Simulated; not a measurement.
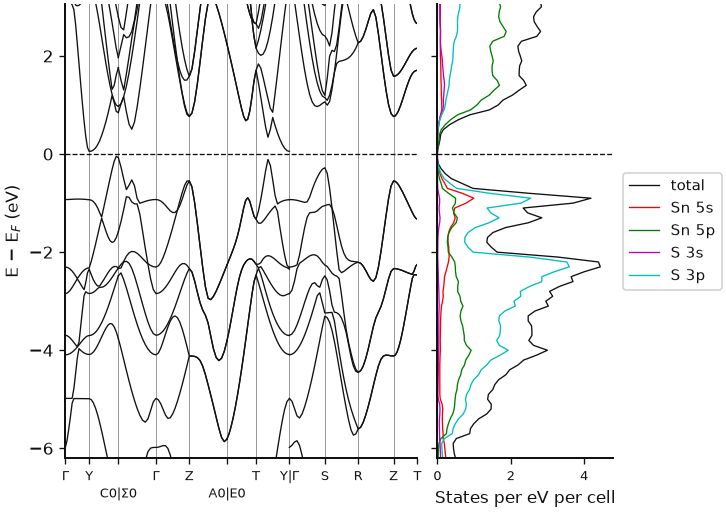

Band structure and density of states. Energies are counted from the Fermi level. The partial curves are projected on Löwdin-orthogonalised atomic shells.

The material is SnS, space group Cmcm, 4 atoms in the cell.

Level of theory: DFT PBEsol, scalar-relativistic, plane waves, PAW, no spin polarisation, 10×10×10 k mesh, 420 eV cutoff.

**Read off the fundamental gap and say whether it is direct.**

A semiconductor. The gap along this path is 0.10 eV and indirect, from the valence-band top between Y and C0 to the conduction-band bottom at Y; the smallest direct gap is 0.45 eV, between T and Y.

**What are the direct gaps at S, R and Y?**

The direct gaps are 1.34 eV at S, 4.47 eV at R and 0.99 eV at Y.

**Which states form the band edges?**

By projected weight, the top eV of the valence band is S 3p (60 %), Sn 5s (25 %) and Sn 5p (15 %); the bottom eV of the conduction band is Sn 5p (65 %) and S 3p (15 %).

The PBEsol single point behind this (4 atoms in its input) took 1.7 min (wall time) on one thread of Intel Xeon Platinum 8488C (Sapphire Rapids), with a peak memory of 1.1 GiB. The host was shared, and the program was a development build.
